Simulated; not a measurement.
SiO$_{2}$

Input

```
crystal:
  lattice:
    - [-3.56095445, 3.56095445, 8.88505009]
    - [3.56095445, -3.56095445, 8.88505009]
    - [3.56095445, 3.56095445, -8.88505009]
  atoms:
    - { symbol: Si, position: [0.43412618, 0.214502315, 0.219623865] }
    - { symbol: Si, position: [0.964502315, 0.24487845, 0.280376135] }
    - { symbol: Si, position: [0.964502315, 0.68412618, 0.719623865] }
    - { symbol: Si, position: [0.31587382, 0.035497685, 0.280376135] }
    - { symbol: Si, position: [0.75512155, 0.035497685, 0.719623865] }
    - { symbol: Si, position: [0.99487845, 0.214502315, 0.780376135] }
    - { symbol: Si, position: [0.785497685, 0.00512155, 0.219623865] }
    - { symbol: Si, position: [0.785497685, 0.56587382, 0.780376135] }
    - { symbol: O, position: [0.234052185, 0.234052185, 0.0] }
    - { symbol: O, position: [0.984052185, 0.484052185, 0.5] }
    - { symbol: O, position: [0.515947815, 0.015947815, 0.5] }
    - { symbol: O, position: [0.765947815, 0.765947815, 0.0] }
    - { symbol: O, position: [0.564330595, 0.064330595, 0.12866119] }
    - { symbol: O, position: [0.814330595, 0.185669405, 0.0] }
    - { symbol: O, position: [0.185669405, 0.814330595, 0.0] }
    - { symbol: O, position: [0.935669405, 0.435669405, 0.87133881] }
    - { symbol: O, position: [0.185669405, 0.185669405, 0.37133881] }
    - { symbol: O, position: [0.935669405, 0.064330595, 0.5] }
    - { symbol: O, position: [0.564330595, 0.435669405, 0.5] }
    - { symbol: O, position: [0.814330595, 0.814330595, 0.62866119] }
    - { symbol: O, position: [0.375, 0.125, 0.25] }
    - { symbol: O, position: [0.875, 0.125, 0.25] }
    - { symbol: O, position: [0.875, 0.625, 0.75] }
    - { symbol: O, position: [0.875, 0.125, 0.75] }
kpoints:
  mp_grid: { grid: [4, 4, 4] }
scf:
  occupations: { method: fermi_dirac, width: 0.02 }
hamiltonian:
  xc: r2scan
  pseudopotentials: { kind: paw, frozen_core: stored }
output:
  forces: true
  stress: true
  populations: true
  efg: { quadrupole_moments_barn: { O: -0.02558 } }
  write_density: true
  write_potential: true
  elf: true
  volumetric_format: npy
```

Run with:

```sh
dft run input.yaml --threads 1 --pin off --max-ram 3072MiB --backend cpu --events-out ev --progress --plain --runs-dir out
```

Below, planes, directions and counts refer to the conventional cell (a = 7.12 Å, b = 7.12 Å, c = 17.77 Å, α = 90.00°, β = 90.00°, γ = 90.00°).

Space group I4₁/amd; a cell that goes back to a database of computed crystals (as listed there, or changed since), not necessarily the ambient phase.

Level of theory: DFT, r2SCAN, plane-wave PAW, default files, scalar-relativistic, frozen cores.

### What can the converged valence pseudo-density and electron localisation function tell about the bonding?

Si–O (1.60 Å): ρ at the midpoint is about 1.3 e/Å³; the ELF peaks at about 0.85 between the atoms; a polar covalent bond.

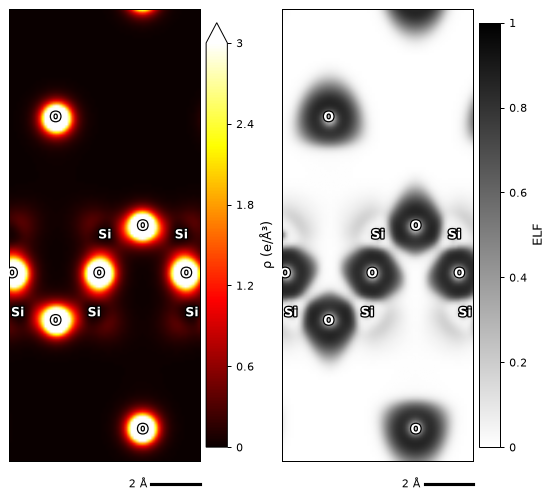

Computed valence pseudo-density and electron localisation function on the (010) plane of the conventional cell, in this order. 

Core electrons are frozen (PAW), and the valence fields are smoothed inside the atomic spheres.

Time and hardware: the run behind this (24 atoms in its input) took 2 min (wall time) on one thread of Intel Xeon Platinum 8259CL (Skylake/Cascade Lake), with a peak memory of 2.7 GiB. The host was shared, and the program was a development build.
